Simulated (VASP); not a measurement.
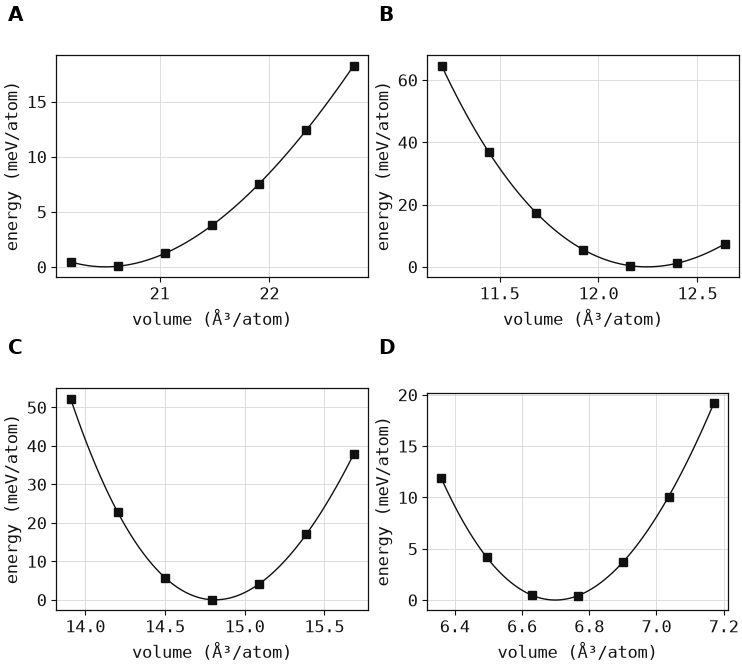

Each panel shows the energy against volume for one of these solids: Be₂C, Fm-3m (No. 225); NaCl, Pm-3m (No. 221); SnO₂, P4_2/mnm (No. 136); TiPt₃, Pm-3m (No. 221).

How it was computed, with VASP 6.6.1: plane-wave DFT, no spin polarisation; energies at scaled volumes of the given cell, shape and fractions fixed, counted from the fit's minimum, third-order Birch-Murnaghan fit. Level: PBEsol.

> Which panel belongs to which solid?

A is NaCl (energy from 0.06 meV/atom to 18.27 meV/atom, V0 20.51 Å³/atom, B0 28.7 GPa); B is SnO₂ (energy from 0.36 meV/atom to 64.61 meV/atom, V0 12.24 Å³/atom, B0 198 GPa); C is TiPt₃ (energy from 0.02 meV/atom to 52.26 meV/atom, V0 14.81 Å³/atom, B0 266 GPa); D is Be₂C (energy from 0.41 meV/atom to 19.22 meV/atom, V0 6.699 Å³/atom, B0 205 GPa).

For SnO₂, limits of the calculation: the atomic fractions, and in a volume scan the shape, are frozen while scaling, which makes layered, chain and framework solids too stiff.

For TiPt₃, limits of the calculation: spin-orbit coupling left out, heavy elements.

Timing: 30 timed runs behind this (inputs of 2 to 6 atoms) needed 6.9 s to 4.7 min of wall time each (median 19 s), on 1 to 2 MPI ranks of Intel Xeon 6975P-C (Granite Rapids) or Intel Xeon Platinum 8488C (Sapphire Rapids). The hosts were shared, so the times are rough.
